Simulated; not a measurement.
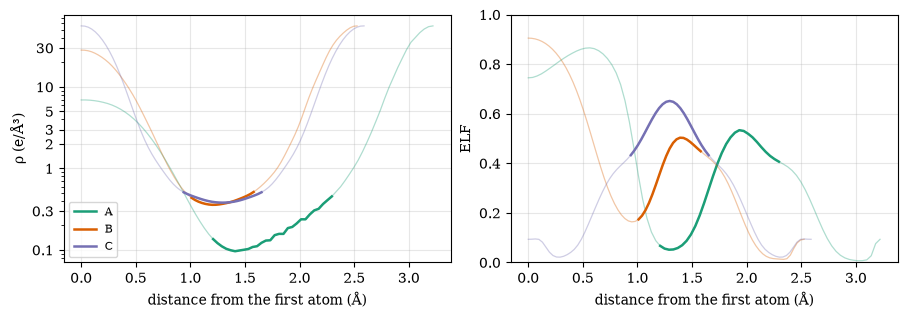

Figure 1: CaMn2Ge2. Valence electron density and electron localisation function along straight lines between neighbouring atoms. Thin, pale parts lie inside the atomic spheres.

Space group I4/mmm; not relaxed (largest force 1.4 eV/Å); computed pressure about −12 GPa in this cell; computed without spin polarisation.

Computed with an electronic-structure code, DFT PBE, scalar-relativistic, plane waves, PAW.

The density is the valence pseudo-density of a PAW calculation; it isn't the true density close to the nuclei.

The calculation's input:

```
crystal:
  lattice:
    - [-2.085, 2.085, 5.44]
    - [2.085, -2.085, 5.44]
    - [2.085, 2.085, -5.44]
  atoms:
    - { symbol: Ca, position: [0.0, 0.0, 0.0] }
    - { symbol: Mn, position: [0.75, 0.25, 0.5] }
    - { symbol: Mn, position: [0.25, 0.75, 0.5] }
    - { symbol: Ge, position: [0.381, 0.381, 0.0] }
    - { symbol: Ge, position: [0.619, 0.619, 0.0] }
basis:
  ecutwfc: 420
kpoints:
  mp_grid: { grid: [12, 12, 12] }
hamiltonian:
  xc: pbe
scf:
  occupations: { method: gaussian, width: 0.1 }
  lower_state_search: "off"
output:
  forces: true
  stress: true
  eigenvalues: true
  write_density: true
  write_potential: true
  elf: true
  volumetric_format: npy
```

Run with:

```sh
dft run input.yaml --threads 1 --pin off --max-ram 2560MiB --backend cpu --events-out ev --progress --plain --runs-dir out
```

Below, planes, directions and counts refer to the conventional cell (a = 4.17 Å, b = 4.17 Å, c = 10.88 Å, α = 90.00°, β = 90.00°, γ = 90.00°).

Question: Which curve belongs to which contact (Ca–Ge, Ge–Ge and Mn–Ge)? The first atom named is at distance zero.

Answer: Curve A: Ca–Ge (3.22 Å): the density is about 0.11 e/Å³ at the midpoint, with its minimum of 0.1 e/Å³ about 1.4 Å from Ca; the ELF peaks at about 0.55 in the valence shell of Ge, 1.3 Å from its nucleus, and drops to about 0.05 between the two atoms (no shared electron pair shows on this line). Curve B: Mn–Ge (2.53 Å): ρ is about 0.36 e/Å³ halfway; the ELF is about 0.45 at the midpoint. Curve C: Ge–Ge (2.59 Å): ρ is about 0.38 e/Å³ halfway; the ELF peaks at about 0.65 between the atoms.

Run time: the PBE single point behind this (5 atoms in its input) took 43 s of wall time on one thread of Arm Neoverse V2, with a peak memory of 0.7 GiB. The host was shared, so the time is rough. The program was a development build.
